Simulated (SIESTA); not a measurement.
## MnS: 7 runs along one coordinate

System: MnS (4 atoms in the cell).
Method: Kohn-Sham DFT of a periodic cell, PBEsol, PseudoDojo 0.4 standard, converted to PSML, spin-polarised (SIESTA 5.4.2).

The 7 runs differ only in the geometry, by an even scaling of the cell at fixed fractional positions. The structure derives from a Materials Project entry.

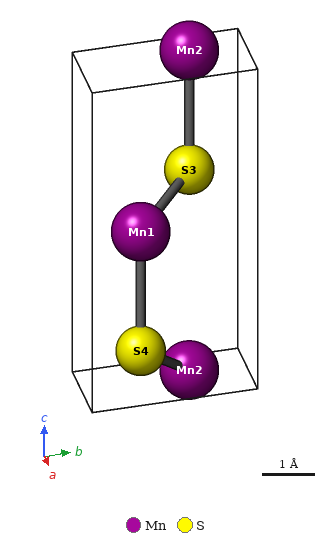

Figure 1. The structure of run 4 (ball-and-stick view of the cell of the calculation, seen at an oblique angle; atoms are numbered from 1 in the order of the input). An atom can appear more than once, as a periodic image.

**Input of run 4**
```
SystemName                      MnS
SystemLabel                     MnS
NumberOfSpecies                 2
NumberOfAtoms                   4
%block ChemicalSpeciesLabel
  1  25 Mn
  2  16 S
%endblock ChemicalSpeciesLabel

LatticeConstant                 1.0 Ang
%block LatticeVectors
     3.9535769233     0.0000000000     0.0000000000
    -1.9767884617     3.4238980514     0.0000000000
     0.0000000000     0.0000000000     6.3425288600
%endblock LatticeVectors
AtomicCoordinatesFormat         Fractional
%block AtomicCoordinatesAndAtomicSpecies
     0.6666666667     0.3333333333     0.4988446700  1  Mn
     0.3333333333     0.6666666667     0.9988446700  1  Mn
     0.3333333333     0.6666666667     0.6261543000  2  S
     0.6666666667     0.3333333333     0.1261543000  2  S
%endblock AtomicCoordinatesAndAtomicSpecies

%block kgrid.MonkhorstPack
    6   0   0  0.0
    0   6   0  0.0
    0   0   3  0.0
%endblock kgrid.MonkhorstPack
XC.Functional                   GGA
XC.Authors                      PBEsol
PAO.BasisSize                   DZP
PAO.EnergyShift                 0.003 Ry
Mesh.Cutoff                     800 Ry
Spin                            polarized
%block DM.InitSpin
    1   4.000
    2   4.000
    3   0.000
    4   0.000
%endblock DM.InitSpin
OccupationFunction              FD
ElectronicTemperature           0.05 eV
MaxSCFIterations                200
SCF.MustConverge                false
SCF.Mixer.Method                Pulay
SCF.Mixer.Weight                0.1
SCF.Mixer.History               10
SCF.DM.Tolerance                5.0e-05
SCF.H.Tolerance                 1.0e-03 eV
WriteForces                     true
Charge.Mulliken                 end
%block PAO.Basis
  Mn 5
  n=3 0 2
    2.738 0.000
  n=4 0 2
    7.595 0.000
  n=3 1 2
    3.070 0.000
  n=4 1 1
    7.595
  n=3 2 2
    5.098 0.000
%endblock PAO.Basis
```

Command:
```bash
siesta MnS.fdf > MnS.out 2>&1
```

Lattice vectors (Å) and fractional positions of run 4:
```
   3.953577    0.000000    0.000000
  -1.976788    3.423898    0.000000
   0.000000    0.000000    6.342529
Mn  0.666667  0.333333  0.498845
Mn  0.333333  0.666667  0.998845
S   0.333333  0.666667  0.626154
S   0.666667  0.333333  0.126154
```

Run 3 differs from it as follows:
```diff
-     3.9535769233     0.0000000000     0.0000000000
-    -1.9767884617     3.4238980514     0.0000000000
-     0.0000000000     0.0000000000     6.3425288600
+     3.9270420505     0.0000000000     0.0000000000
+    -1.9635210253     3.4009181775     0.0000000000
+     0.0000000000     0.0000000000     6.2999602696
```

**Results, with one run withheld**

| run | volume per atom (Å³) | free energy per atom, from the lowest run given (meV) | pressure (GPa) |
| --- | --- | --- | --- |
| 1 | 20.176 | 12.56 | 3.55 |
| 2 | 20.606 | 4.97 | 2.11 |
| 3 | 21.035 | ? | ? |
| 4 | 21.464 | 0.00 | −0.03 |
| 5 | 21.893 | 1.35 | −0.99 |
| 6 | 22.323 | 5.40 | −2.04 |
| 7 | 22.752 | 12.21 | −3.03 |

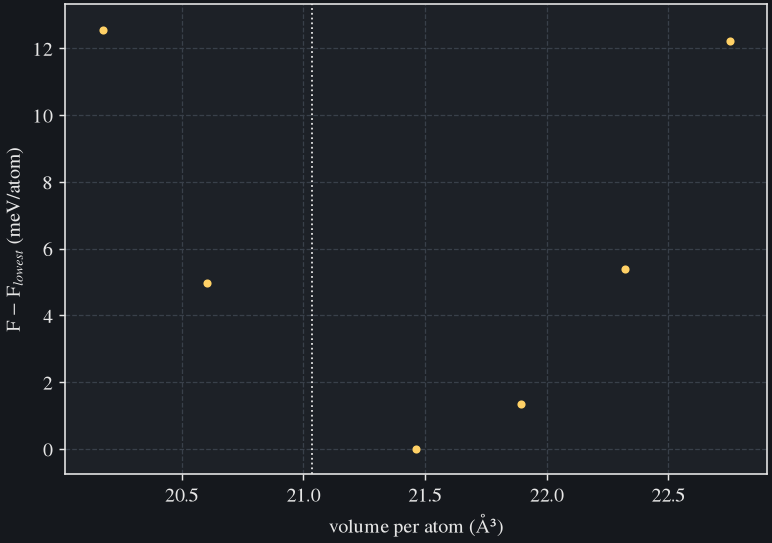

Figure 2. Free energy per atom of the runs given; the dotted line marks run 3.

Estimate the energy of run 3 from the others.

A cubic polynomial in V^(−2/3) (the Birch–Murnaghan form), fitted to the 6 runs given, misses them by at most 0.21 meV per atom. With x = V^(−2/3) − 0.12932 Å⁻², it reads F = −0.17291 − 285.07 x + 4.6743e+05 x² − 2.5254e+06 x³ (meV per atom). At run 3 it gives 0.97 meV per atom, and the run itself gives 1.09. The slope of the fit gives a pressure −dF/dV of 0.98 GPa there, and the run prints 0.87 GPa. The two needn't agree exactly: the fit is approximate, and the printed stress carries an error of its own. The fit has its minimum at 21.427 Å³ per atom, where V d²F/dV² gives 51.9 GPa. Cell shape and fractional positions are held, so this is the stiffness under even scaling; the relaxed bulk modulus wasn't computed.

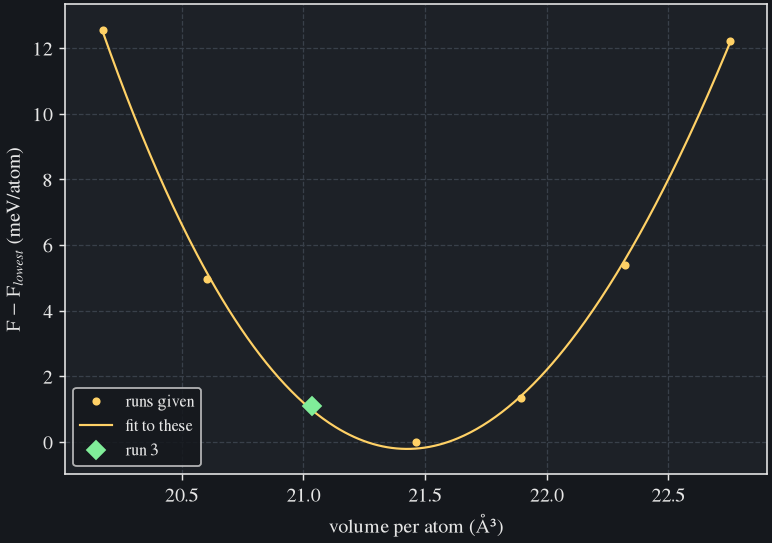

Figure 3. The fit and the withheld run.

**Some lines of the output (run 3)**
```
[...]
outcell: Cell volume (Ang**3)        :     84.1394
stepf: Fermi-Dirac step function
siesta: Etot    =     -6515.928888
siesta: FreeEng =     -6515.947066
        iscf     Eharris(eV)        E_KS(eV)     FreeEng(eV)     dDmax    Ef(eV) dHmax(eV)
siesta: E_KS(eV) =            -6520.2417
siesta: E_KS - E_eggbox =     -6520.2417
siesta: Etot    =     -6520.241698
siesta: FreeEng =     -6520.256647
siesta:         Fermi =      -4.048252
siesta: Cell volume =         84.139426 Ang**3
    Orbital volume contribution        =           3.061692 eV
```

Notes: Points of doubt noted for this run: mulliken charges mean little with such far-reaching orbitals. With a small basis of atomic orbitals these values can differ much from converged plane-wave results.

Timing: 7 timed runs behind this (PBEsol single point; inputs of 4 atoms) needed 66 to 72 s of wall time each (median 69 s), on one thread of Arm Neoverse V2. The hosts were shared, so the times are rough.
